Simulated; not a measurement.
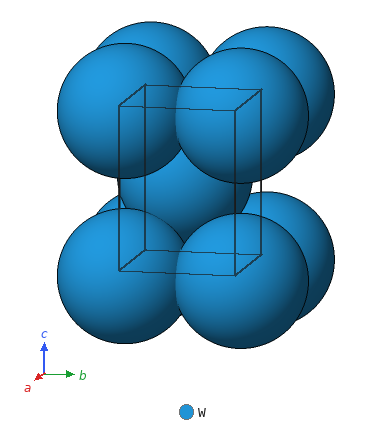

The image is a space-filling drawing of a crystal, viewed slightly off an axis. The simulation cell is drawn as a box.

Here is the input:
```yaml
crystal:
  lattice:
    - [0.0, -1.9989957667, -1.9989957667]
    - [0.0, 1.9989957667, -1.9989957667]
    - [3.9979915334, 0.0, 0.0]
  atoms:
    - { symbol: W, position: [0.4559001456, 0.4434172402, 0.5243729239] }
    - { symbol: W, position: [0.0440998544, 0.0565827598, -0.0243729239] }
basis:
  ecutwfc: 420
kpoints:
  mp_grid: { grid: [12, 12, 8] }
hamiltonian:
  xc: pbesol
scf:
  occupations: { method: gaussian, width: 0.15 }
output:
  forces: true
  stress: true
  eigenvalues: true
```
Run as:
```sh
dft run input.yaml --threads 1 --pin off --max-ram 2560MiB --backend cpu --events-out ev --progress --plain --runs-dir out
```

Electronic-structure method: DFT PBEsol, scalar-relativistic, plane waves, PAW. Parameters: plane waves to 420 eV, a 12×12×8 k-point mesh, Gaussian smearing of 0.15 eV, no spin polarisation.

**Classify it as metallic or gapped, with the value.**

No gap: in this calculation bands cross the Fermi level.

**Give the pressure and its sign.**

The computed pressure is 14.9 GPa (compressed: it would expand). The stress isn't hydrostatic: its largest component is 17.8 GPa in size.

It derives from a structure as deposited in the Crystallography Open Database. The cell was then strained or its atoms displaced on purpose. A calculation with the program used it as input.

At this level of theory the cell isn't at rest (compressed, at 15 GPa and force components up to 2.3 eV/Å), so its distances can differ from those at equilibrium, the more so the softer the solid.

Run time: the PBEsol single point behind this (2 atoms in its input) took 12 s of wall time on one thread of Arm Neoverse V2, with a peak memory of 0.51 GiB. The host was shared, so the time is rough. The program was a development build.
